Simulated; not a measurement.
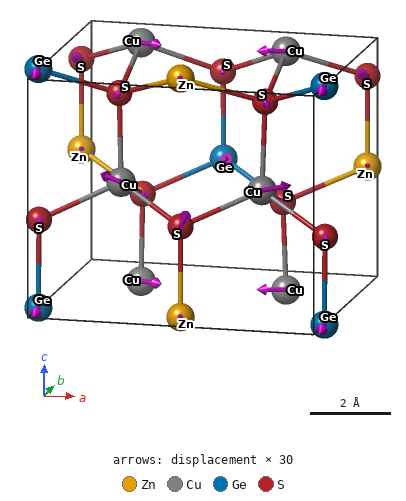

This is a relaxation of crystalline ZnCu2GeS4 (built on the database structure type). The starting structure is drawn; purple arrows show the displacements (the part carried along by the change of the cell is left out), magnified 30 times.

A ball-and-stick model of the cell of the calculation, seen slightly off an axis.

Level of theory: DFT, PBE, plane waves, PAW.

Input file:
```yaml
crystal:
  lattice:
    - [7.4029556, 0.0, 0.0]
    - [0.0, 6.4698406, 0.0]
    - [0.0, 0.0, 6.1520829]
  atoms:
    - { symbol: Zn, position: [0.5, 0.15675728, 0.99938771] }
    - { symbol: Zn, position: [0.0, 0.84324272, 0.49938771] }
    - { symbol: Cu, position: [0.74636144, 0.32754561, 0.50603672] }
    - { symbol: Cu, position: [0.25363856, 0.32754561, 0.50603672] }
    - { symbol: Cu, position: [0.75363856, 0.67245439, 0.00603672] }
    - { symbol: Cu, position: [0.24636144, 0.67245439, 0.00603672] }
    - { symbol: Ge, position: [0.5, 0.83060837, 0.500319] }
    - { symbol: Ge, position: [0.0, 0.16939163, 0.000319] }
    - { symbol: S, position: [0.5, 0.82177569, 0.86656234] }
    - { symbol: S, position: [0.0, 0.17822431, 0.36656234] }
    - { symbol: S, position: [0.5, 0.15736978, 0.378945] }
    - { symbol: S, position: [0.0, 0.84263022, 0.878945] }
    - { symbol: S, position: [0.75495252, 0.33925169, 0.87585625] }
    - { symbol: S, position: [0.24504748, 0.33925169, 0.87585625] }
    - { symbol: S, position: [0.74504748, 0.66074831, 0.37585625] }
    - { symbol: S, position: [0.25495252, 0.66074831, 0.37585625] }
kpoints:
  mp_grid: { grid: [4, 4, 4] }
hamiltonian:
  xc: pbe
scf:
  occupations: { method: fermi_dirac, width: 0.02 }
relax:
  f_tol: 0.005
  cell: {}
```

> Describe the change and its energy.

The largest moves relative to the cell, 0.027 Å, are those of Cu3, Cu4, Cu5 and Cu6. Cu6 goes roughly along [1 −1 0]. Largest moves by element: Cu 0.027 Å, S 0.026 Å, Ge 0.017 Å, Zn 0.003 Å. The volume changes by +3.8 %, with a 7.403 → 7.504 Å (+1.4 %), b 6.470 → 6.547 Å (+1.2 %), c 6.152 → 6.227 Å (+1.2 %). Among the contacts that change: Cu3–S11 2.269 → 2.310 Å, Zn1–S13 2.352 → 2.387 Å, Zn1–S11 2.335 → 2.370 Å, Ge7–S15 2.255 → 2.287 Å. The space group stays Pmn2_1 (No. 31). The energy falls by 6.9 meV per atom in 5 accepted moves (6 points after the start). Largest force component: 0.14 eV/Å at the start, 0.00072 eV/Å at the end. Pressure: 3.07 GPa at the start and 0.00 GPa at the end. The SCF was repeated once at an unchanged geometry on a basis and grid sized afresh for the cell, which shifted the energy by 0.2 meV per atom at most.

The PBE relaxation behind this (16 atoms in its input) took 19 s of wall time on one NVIDIA H100 GPU, with 2 threads of AMD EPYC 7R13 (Zen 3). The host was shared, and the program was a development build.
